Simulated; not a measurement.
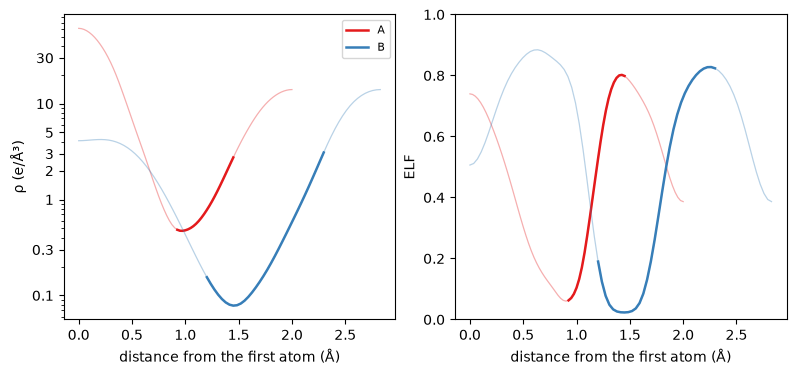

KNiF3. Valence electron density and ELF along straight lines between neighbouring atoms. Thin, pale parts lie inside the atomic spheres.

Space group Pm-3m; computed pressure about 5 GPa in this cell; spin-polarised.

Theory: Kohn-Sham DFT of a periodic cell, PBE, built-in PAW.

The density is the valence pseudo-density of a PAW calculation; it isn't the true density close to the nuclei.

Q: Which curve belongs to which contact (K–F and Ni–F)? The first atom named is at distance zero.

A: Curve A: Ni–F (2.00 Å): ρ is about 0.48 e/Å³ halfway; the ELF peaks at about 0.80 in the valence shell of F, 0.6 Å from its nucleus, and is about 0.10 at the midpoint: no localised pair shows between them. Curve B: K–F (2.83 Å): the density is about 0.08 e/Å³ at the midpoint; the ELF is about 0 at the midpoint (a largely ionic contact).

Time and hardware: the PBE band structure behind this (5 atoms in its input) took 12 s of wall time on 2 threads of Intel Xeon at 2.7 GHz, with a peak memory of 0.46 GiB. The host was shared, and the program was a development build.
